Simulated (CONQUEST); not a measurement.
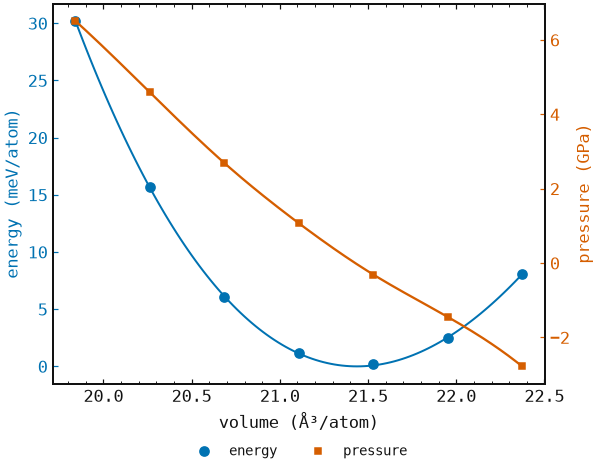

Plotted: energy and pressure against volume for GeAs, space group I4mm (No. 107).

Structure:
```cif
data_structure
_symmetry_space_group_name_H-M 'P 1'
_symmetry_Int_Tables_number 1
_cell_length_a 3.7332
_cell_length_b 3.7332
_cell_length_c 6.0581
_cell_angle_alpha 90.000
_cell_angle_beta 90.000
_cell_angle_gamma 90.000
_cell_volume 84.43
loop_
_atom_site_label
_atom_site_type_symbol
_atom_site_fract_x
_atom_site_fract_y
_atom_site_fract_z
_atom_site_occupancy
As1 As 0.00000 0.00000 0.41595 1
As2 As 0.50000 0.50000 0.91595 1
Ge1 Ge 0.00000 0.00000 0.99805 1
Ge2 Ge 0.50000 0.50000 0.49805 1
```

How it was computed, with CONQUEST 1.3: DFT in numerical atomic orbitals with pseudopotentials, no spin polarisation; energies at scaled volumes of the given cell, shape and fractions fixed, counted from the fit's minimum, third-order Birch-Murnaghan fit. Level: PBE.

- k mesh: 7×7×5
- occupations: Fermi–Dirac
- smearing width: 0.05 eV
- potentials: PseudoDojo NC PBE
- program settings: basis DZP, grid points 36,36,60

Give the fitted equation-of-state parameters.

A third-order Birch–Murnaghan fit gives V0 = 21.44 Å³/atom, B0 = 69.1 GPa and B′ = 5.4.

Read off the course of the pressure.

It falls from 6.51 GPa at volume 19.84 Å³/atom to −2.78 GPa at 22.37 Å³/atom, and changes sign near 21.43 Å³/atom.

Note: shape and atomic fractions are frozen while scaling, which makes layered, chain and framework solids too stiff.

Cost: the PBE equation of state behind this took 4.5 min on one thread of Intel Xeon 6975P-C (Granite Rapids). The host was shared with other jobs, which can slow a run.
